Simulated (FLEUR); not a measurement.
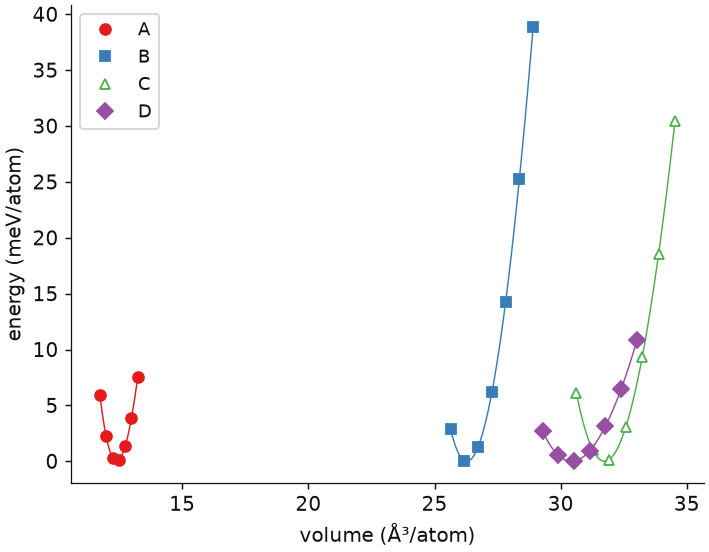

Plotted: energy against volume, with one curve for each compound, for BaS, KCl, NaF and SnSe (all in space group Fm-3m (No. 225)). The labels are replaced by letters.

Calculation (FLEUR MaX-R8.1 (later development tree)): all-electron LAPW DFT, no spin polarisation; energies at scaled volumes of the given cell, shape and fractions fixed, counted from the fit's minimum, third-order Birch-Murnaghan fit. Level: PBEsol.

| setting | value |
| --- | --- |
| occupations | Fermi–Dirac |
| smearing width | 0.05 eV |
| potentials | all electron |

### Which letter stands for which compound?

A: NaF; B: SnSe; C: BaS; D: KCl.
